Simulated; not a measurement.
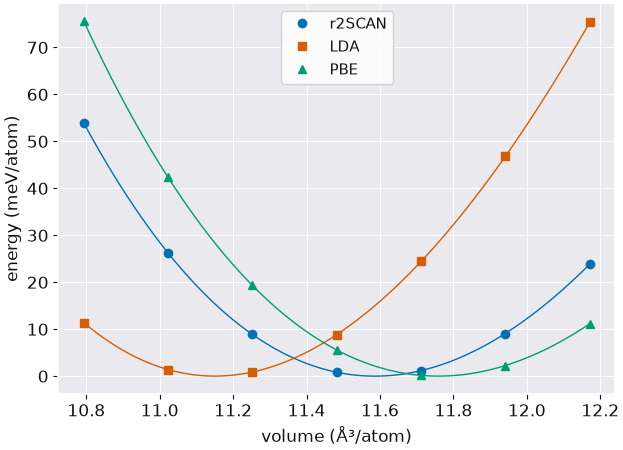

The figure shows the energy against volume, with one curve for each functional, for HfN (space group Fm-3m).

Calculation: plane-wave DFT, no spin polarisation; energies at scaled volumes of the given cell, shape and fractions fixed, counted from the fit's minimum, third-order Birch-Murnaghan fit. All runs: no spin polarisation.

- k mesh: 10×10×10
- occupations: Fermi–Dirac
- smearing width: 0.05 eV
- potentials: built-in PAW

Settings that differ: r2SCAN: density cutoff 2000 eV, wave cutoff 500 eV; LDA: density cutoff 1680 eV, wave cutoff 420 eV; PBE: density cutoff 1680 eV, wave cutoff 420 eV.

Q: Order the curves by fitted equilibrium volume, smallest first.

A: LDA 11.150, r2SCAN 11.586, PBE 11.759 Å³/atom.

Q: Order the curves by fitted bulk modulus, smallest first.

A: PBE 262.5, r2SCAN 281.6, LDA 301.6 GPa.

The computed values:

r2SCAN:
```tsv
volume (Å³/atom)	energy (meV/atom)
10.79	53.98
11.02	26.27
11.25	8.90
11.48	0.84
11.71	1.17
11.94	9.07
12.17	23.79
```

LDA:
```tsv
volume (Å³/atom)	energy (meV/atom)
10.79	11.37
11.02	1.37
11.25	0.91
11.48	8.82
11.71	24.45
11.94	46.82
12.17	75.33
```

PBE:
```tsv
volume (Å³/atom)	energy (meV/atom)
10.79	75.64
11.02	42.34
11.25	19.37
11.48	5.56
11.71	0.17
11.94	2.25
12.17	11.11
```

Wall time of the runs with 2 atoms in the input: PBE single point (7 runs), 0.78 to 0.89 s each; LDA single point (7 runs), 0.86 to 1.2 s each; r2SCAN single point (7 runs), 1.6 to 1.9 s each; PBE equation of state, 5.7 s; LDA equation of state, 7.4 s; r2SCAN equation of state, 12 s. They ran on 2 threads of AMD EPYC 7R13 (Zen 3). This isn't a like-for-like benchmark. The hosts were shared with other jobs. The program was a development build.
